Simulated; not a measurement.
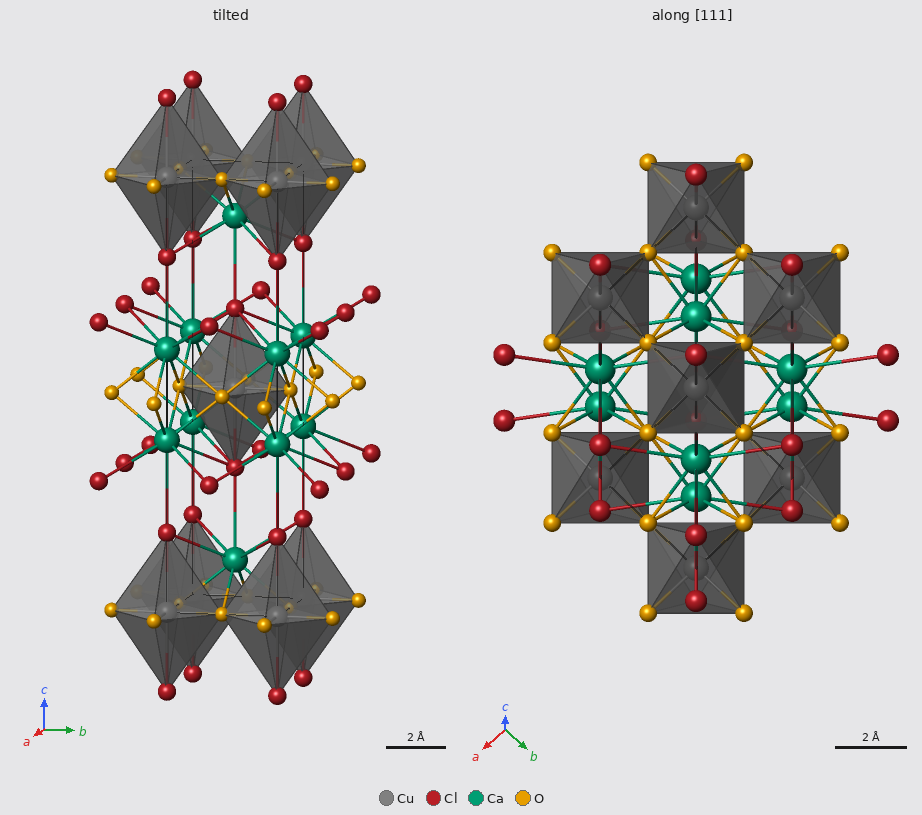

View slightly off an axis and along [111], drawn as a polyhedral model. Atoms at the boundary of the conventional unit cell (the box) are drawn once for each face, edge or corner they touch. Some atoms of the next cells are drawn as well. Cell: a = 3.861 Å, b = 3.861 Å, c = 15.003 Å, α = 90.00°, β = 90.00°, γ = 90.00°.

Describe the arrangement of the atoms.

Chemical formula Ca$_{2}$CuCl$_{2}$O$_{2}$. The structure has I4/mmm (No. 139) symmetry and a body-centred tetragonal lattice. Atoms per cell: 14 (4 Ca, 2 Cu, 4 Cl, 4 O). About every Cu there are four O and two Cl in a distorted octahedral arrangement (about 1.9 Å to O, 2.7 Å to Cl). Around each Cl lie five Ca and one Cu (about 3.0 to 3.2 Å to Ca, 2.7 Å to Cu). O sits among four Ca and two Cu in a distorted octahedral arrangement (about 2.5 Å to Ca, 1.9 Å to Cu). With all bonds counted the structure is a three-dimensional framework. Leaving out the bonds to Ca, what remains is CuCl2O2 layers parallel to (001).

What is drawn is a structure as deposited in the Crystallography Open Database, scaled to 99.4 % of the listed volume; it hasn't been relaxed. It went into a calculation with the program.

Time and hardware: the run behind this (7 atoms in its input) needed 22 min on one thread (processor not recorded). The program was a development build.
